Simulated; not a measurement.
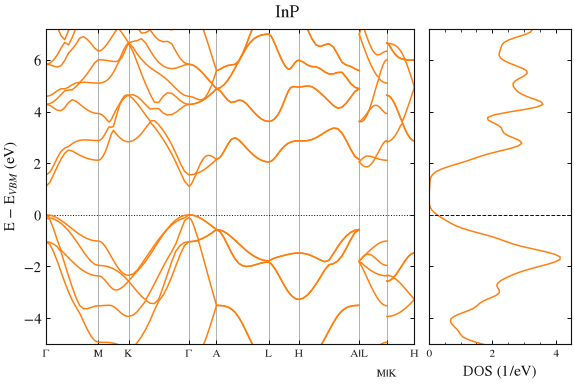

Band structure and density of states. Energies are counted from the top of the valence band. The DOS curve is built from the levels of the k mesh with Gaussians 0.55 eV wide, which also blur the band edges; ripples of that width can come from the mesh.

System: wurtzite InP, space group P6_3mc (No. 186), 4 atoms in the cell.

```xyz
4
Lattice="4.1681 0.0000 0.0000 -2.0841 3.6097 0.0000 0.0000 0.0000 6.8400" Properties=species:S:1:pos:R:3 pbc="T T T"
In    0.0000    2.4065    0.0013
In    2.0841    1.2032    3.4213
P     0.0000    2.4065    2.5637
P     2.0841    1.2032    5.9837
```

Level of theory: r2SCAN, built-in PAW, no spin polarisation, no spin-orbit coupling, 7×7×4 k mesh, 500 eV cutoff.

Is there a gap? Give its size, its kind and where the band edges lie.

A semiconductor. The gap along this path is 1.11 eV and direct: both edges lie at Γ.

What are the direct gaps at H, L and M?

The direct gaps are 4.34 eV at H, 3.83 eV at L and 3.13 eV at M.

Spin-orbit coupling is left out, which matters for In. The PAW data sets were made with another functional. LDA, GGA and most meta-GGA functionals understate gaps. The usual form of InP is zincblende.

A run of the r2SCAN band structure behind this (4 atoms in its input) needed 41 s (wall time) on one thread of Intel Xeon at 2.3 GHz, with a peak memory of 0.64 GiB. The command was `dft run input.yaml --threads 1 --pin off --max-ram 3584MiB --backend cpu --events-out ev --progress --plain --runs-dir out`. The host was shared, and the program was a development build.
